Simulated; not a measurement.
The input:

```yaml
crystal:
  lattice:
    - [4.82861247, 0.0, 0.0]
    - [0.0, 4.82861247, 0.0]
    - [0.0, 0.0, 4.82861247]
  atoms:
    - { symbol: Mg, position: [0.0, 0.0, 0.0] }
    - { symbol: Mg, position: [0.5, 0.0, 0.5] }
    - { symbol: Mg, position: [0.5, 0.5, 0.0] }
    - { symbol: Mg, position: [0.0, 0.5, 0.5] }
    - { symbol: O, position: [0.58942444, 0.91057556, 0.08942444] }
    - { symbol: O, position: [0.91057556, 0.08942444, 0.58942444] }
    - { symbol: O, position: [0.08942444, 0.58942444, 0.91057556] }
    - { symbol: O, position: [0.41057556, 0.41057556, 0.41057556] }
    - { symbol: O, position: [0.58942444, 0.58942444, 0.58942444] }
    - { symbol: O, position: [0.91057556, 0.41057556, 0.08942444] }
    - { symbol: O, position: [0.08942444, 0.91057556, 0.41057556] }
    - { symbol: O, position: [0.41057556, 0.08942444, 0.91057556] }
hamiltonian:
  xc: rpbe
  pseudopotentials: { kind: paw }
kpoints:
  mp_grid: { grid: [6, 6, 6] }
  band_path:
    path:
      - [[0.0, 0.0, 0.0], [0.0, 0.5, 0.0], [0.5, 0.5, 0.0], [0.0, 0.0, 0.0], [0.5, 0.5, 0.5], [0.0, 0.5, 0.0]]
      - [[0.5, 0.5, 0.0], [0.5, 0.5, 0.5]]
    npoints: 10
scf:
  occupations: { method: fermi_dirac, width: 0.05 }
  n_extra_bands: 30
output:
  forces: true
  stress: true
  eigenvalues: true
  fatbands: true
```

System: MgO₂, space group Pa-3 (No. 205), 12 atoms in the cell.

Computed with an electronic-structure code: RPBE, built-in PAW, no spin polarisation, no spin-orbit coupling, 6×6×6 k mesh, 420 eV cutoff, Fermi-Dirac smearing of 0.05 eV.

Predict the main features of the band structure. The path is Γ–X–M–Γ–R–X|M–R.

The bands leave a gap. The gap along this path is 4.07 eV and indirect, from the valence-band top at Γ to the conduction-band bottom between Γ and R; the smallest direct gap is 4.19 eV, between Γ and X. At X the lowest conduction band lies only 0.07 eV higher. Two bands meet at the valence-band top at Γ: it is doubly degenerate (spin aside). The top valence band spans 0.5 eV and the lowest conduction band 0.6 eV. The direct gaps are 4.68 eV at Γ, 4.82 eV at M and 5.16 eV at R.

The PAW data sets were made with another functional. LDA, GGA and most meta-GGA functionals understate gaps. The cell is at 11 GPa in this functional. The cell is a database's computed one.

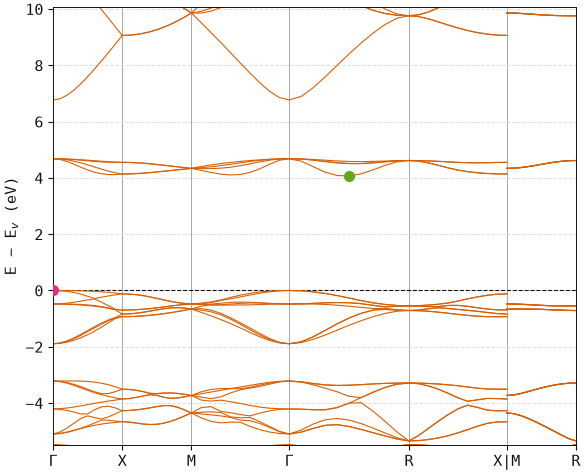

Band structure. Energies are counted from the top of the valence band.

The RPBE band structure behind this (12 atoms in its input) took 19 s of wall time on 2 threads of Arm Neoverse V1, with a peak memory of 0.5 GiB. Command: `dft run input.yaml --threads 2 --pin off --max-ram 5120MiB --backend cpu --events-out ev --progress --plain --runs-dir out`. The host was shared, so the time is rough. The program was a development build.
